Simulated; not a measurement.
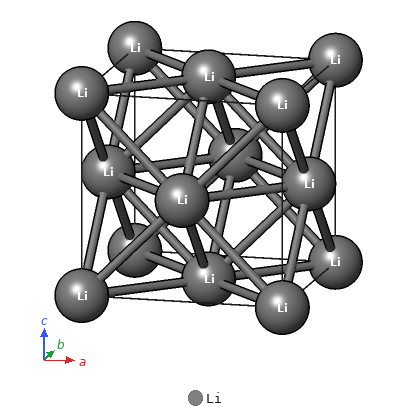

A ball-and-stick rendering, viewed slightly off an axis. Atoms at the boundary of the conventional unit cell (the box) are drawn once for each face, edge or corner they touch.

Unit-cell dimensions: a = 4.18 Å, b = 4.18 Å, c = 4.18 Å, α = 90.00°, β = 90.00°, γ = 90.00°.

Q: How many atoms count towards one cell?

A: 4 (lithium), counting shared atoms by their share.

Q: Which Bravais lattice does it have?

A: Face-centred cubic.

Q: Identify the space group.

A: Fm-3m (No. 225), with Li on 4a.

Q: Identify the structure type.

A: Face-centred cubic (Cu type).

Q: What kind of network do the bonds form?

A: The bonds build a three-dimensional framework.

The model was built from a structure as deposited in the Crystallography Open Database. Earlier steps of the study may have refined or changed the cell and positions. The program was used for an electronic-structure calculation on it.

Time and hardware: the PBE+D3(BJ) single point behind this took 42 s on one thread of Arm Neoverse V1. The command was `dft run input.yaml --threads 1 --pin off --max-ram 2560MiB --backend cpu --events-out ev --progress --plain --runs-dir out`. The host was shared, and the program was a development build.
